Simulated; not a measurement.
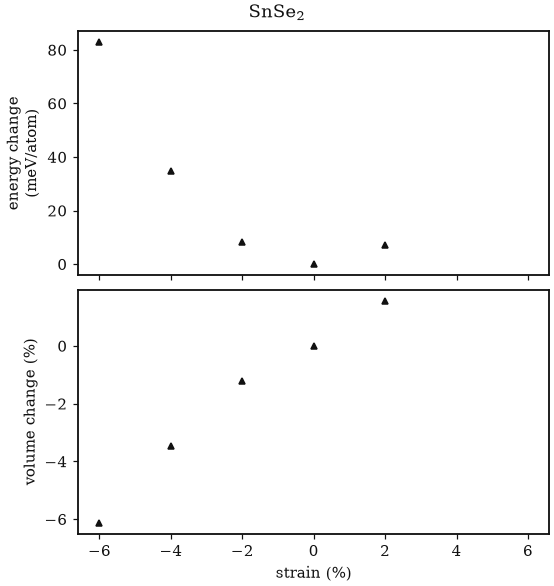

The figure shows the energy change and volume change against strain for SnSe₂, space group P-3m1 (No. 164).

Cell as given: a = 3.872 Å, b = 3.872 Å, c = 6.971 Å, α = 90.00°, β = 90.00°, γ = 120.00°; 3 atoms.

Method: energy, stress and cell of a relaxed crystal along a series of strains, atoms and what the cell freedom names relaxed within the symmetry; plane waves with PAW datasets, Γ-centred k mesh; energies extrapolated to zero smearing. Level: PBE, no spin polarisation.

```json
{"setting": "wave cutoff", "value": "420 eV"}
{"setting": "k mesh", "value": "12×12×4"}
{"setting": "occupations", "value": "Gaussian"}
{"setting": "smearing width", "value": "0.02 eV"}
{"setting": "strain kind", "value": "biaxial in the ab plane"}
{"setting": "cell freedom", "value": "length and tilt of c free"}
```

The points at strain 4 % and 6 % are left out of the plot. What values does the calculation give there?

| strain (%) | energy change (meV/atom) | volume change (%) |
| --- | --- | --- |
| 4 | 27.44 | 1.78 |
| 6 | 57.60 | −0.21 |

Caveats: a crossing between the sampled k points may be missed; the gap is small or closes, and spin-orbit coupling could change it; coarse k mesh; narrow smearing for a metal; weakly bound, no dispersion correction.

Wall-clock times with 3 atoms in the input: PBE single point, 7.6 s; PBE cell relaxation (6 runs), 61 to 93 s each. They ran on one thread of Intel Xeon Platinum 8375C (Ice Lake). The times give a sense of scale, and aren't a controlled comparison. The hosts were shared, and the program was a development build.
